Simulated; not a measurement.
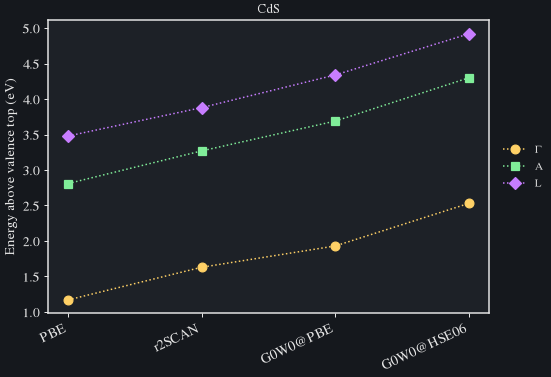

Lowest conduction level at each named k point, counted from the valence-band top at Γ, by several methods on one cell of wurtzite CdS, space group P6_3mc (No. 186), 4 atoms in the cell, relaxed with r2SCAN; a = 4.165 Å, c = 6.766 Å (hexagonal axes). All runs are without spin-orbit coupling and carry no moments.

Question: Does G0W0@PBE shift these levels rigidly from PBE?

Answer: The shifts are +0.76 eV at Γ, +0.88 eV at A and +0.86 eV at L, and at points that aren't plotted +0.97 eV (M) and +1.00 eV (H): over the named points that both runs hold, a spread of 0.24 eV on a mean of 0.89 eV, so one shift describes them only roughly.

Question: How do the methods rank at Γ?

Answer: From low to high: PBE 1.17, r2SCAN 1.63, G0W0@PBE 1.93, G0W0@HSE06 2.53 eV.

Question: Do the methods agree on which of these conduction levels is lowest?

Answer: Yes: all put it at Γ.

```csv
method,program,Γ (eV),A (eV),L (eV)
PBE,unnamed code,1.17,2.81,3.48
r2SCAN,unnamed code,1.63,3.27,3.88
G0W0@PBE,unnamed code,1.93,3.69,4.34
G0W0@HSE06,unnamed code,2.53,4.30,4.92
```

Settings. PBE: built-in PAW set, 12×12×4 k mesh, 420 eV cutoff, Fermi-Dirac smearing of 0.02 eV. r2SCAN: built-in PAW set, 12×12×4 k mesh, 500 eV cutoff, fixed occupations. G0W0@PBE: PBE, built-in PAW set, 6×6×2 k mesh, 420 eV cutoff, fixed occupations, G0W0 with empty bands 382, screening cutoff 140 eV and frequency treatment contour deformation. G0W0@HSE06: HSE06, built-in PAW set, 6×6×2 k mesh, 420 eV cutoff, fixed occupations, G0W0 with empty bands 382, screening cutoff 140 eV and frequency treatment contour deformation.

These are four of the 8 methods that were run on this cell. LDA, GGA and most meta-GGA functionals understate gaps. r2SCAN and G0W0@HSE06: the PAW data sets were made with another functional. G0W0@PBE and G0W0@HSE06: the filled d shell of Cd makes GW gaps converge slowly, so they lie under their value at the basis limit. G0W0@PBE: the k mesh is coarse, so the values aren't converged. G0W0@HSE06: the k mesh is coarse, so the values aren't converged, least of all with exact exchange. The GW values are at finite bands, cutoffs and mesh, short of the basis limit.

Cost: 4 timed runs behind this (inputs of 4 atoms) took 12 s to 13 min of wall time each, on 2 to 4 threads of Arm Neoverse V2 or Intel Xeon at 2.5 GHz (Skylake/Cascade Lake). For example: PBE single point, 12 s on 4 threads; r2SCAN single point, 22 s on 4 threads. Launch command of the longest: `dft run input.yaml --threads 2 --pin off --max-ram 3686MiB --backend cpu --events-out ev --progress --plain --runs-dir out`. Each time covers all that its run computed. The hosts were shared, so the times are rough. The program was a development build.
